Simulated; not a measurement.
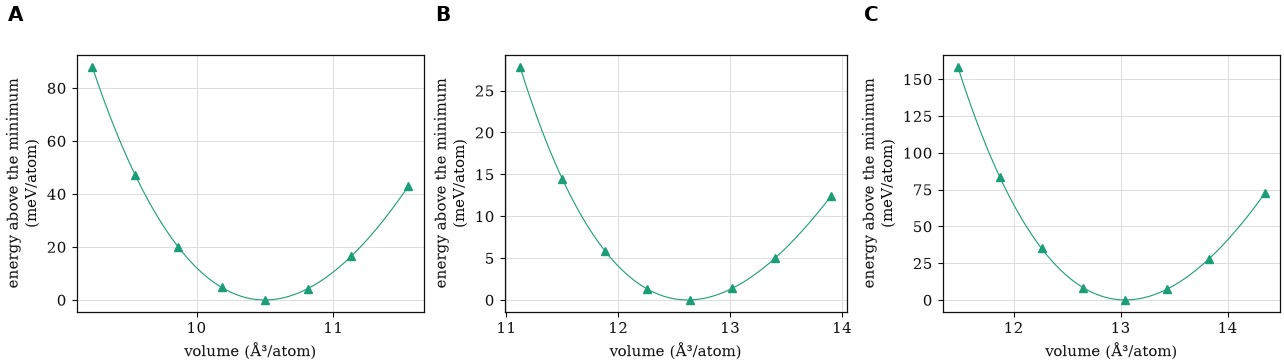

Each panel shows the energy above the minimum against volume for one of these solids: SiO₂, P3_221 (No. 154); SrB₆, Pm-3m (No. 221); Ta₂O₅, Pmmm (No. 47).

Method: third-order Birch-Murnaghan fit to density functional energies at scaled volumes of the given relaxed cell, shape and atoms relaxed at each volume (as far as symmetry leaves them free); energies count from the fitted minimum; plane waves with PAW datasets, Γ-centred k mesh. Level: r2SCAN, no spin polarisation.

**Match the panels to the solids.**

A is SrB₆ (energy above the minimum from 0.0 meV/atom to 87.9 meV/atom, V0 10.5 Å³/atom, B0 153 GPa); B is SiO₂ (energy above the minimum from 0.0 meV/atom to 27.8 meV/atom, V0 12.62 Å³/atom, B0 37.9 GPa); C is Ta₂O₅ (energy above the minimum from 0.0 meV/atom to 158.4 meV/atom, V0 13.04 Å³/atom, B0 213 GPa).

For SrB₆, limits of the calculation: a crossing between the sampled k points may be missed; the gap is small or closes, and spin-orbit coupling could change it.

For Ta₂O₅, limits of the calculation: a crossing between the sampled k points may be missed.

Timing: 24 of the runs behind this (inputs of 7 to 9 atoms) needed 9.9 to 79 s of wall time each (median 50 s), on 2 threads of various AMD EPYC, Arm Neoverse and Intel Xeon processors. The hosts were shared with other jobs. The program was a development build.
